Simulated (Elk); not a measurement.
Here is a crystal structure:

```yaml
crystal:
  lattice:
    - [4.03987, 0.00000, 0.00000]
    - [-2.01994, 3.49863, 0.00000]
    - [0.00000, 0.00000, 4.88054]
  atoms:
    - { symbol: Y, position: [0.33333, 0.66667, 0.75000] }
    - { symbol: Y, position: [0.66667, 0.33333, 0.25000] }
    - { symbol: N, position: [0.33333, 0.66667, 0.25000] }
    - { symbol: N, position: [0.66667, 0.33333, 0.75000] }
```

Q: Interpret the file: composition, symmetry and coordination.

A: Its composition is YN. The symmetry is that of P6_3/mmc (No. 194), on a primitive hexagonal lattice. One cell contains 2 Y, 2 N, 4 atoms in all. The polyhedra are YN5 trigonal bipyramids; they share corners and edges. Around each Y lie five N in a trigonal bipyramidal arrangement at 2.33 to 2.44 Å. Around each N lie five Y in a trigonal bipyramidal arrangement at 2.33 to 2.44 Å. The bonds build a three-dimensional framework.

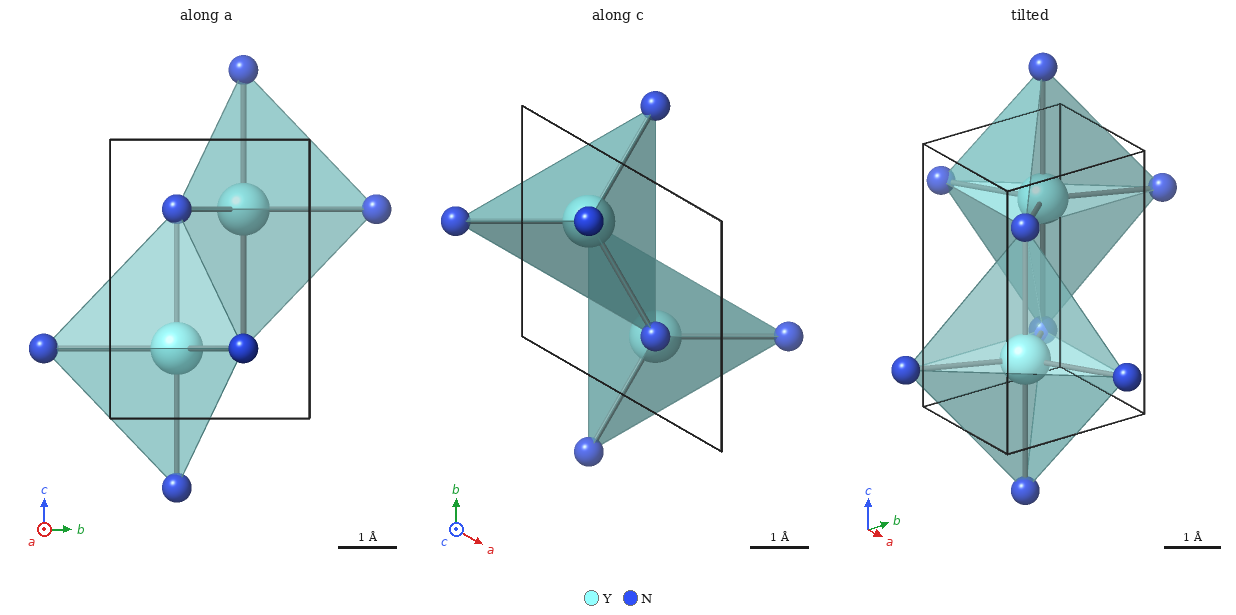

A polyhedral picture of a crystal structure, seen along the a axis, along the c axis and slightly off an axis. The edges of the conventional unit cell are marked. Some atoms of the next cells are drawn as well.

Provenance: a structure listed in the Materials Project. The cell was then strained or its atoms displaced on purpose. A calculation with Elk used it as input.

Timing: the Elk run behind this (4 atoms in its input) needed 97 s of wall time on one thread of Arm Neoverse V1. The command was `OMP_NUM_THREADS=1 elk`. The host was shared, so the time is rough.
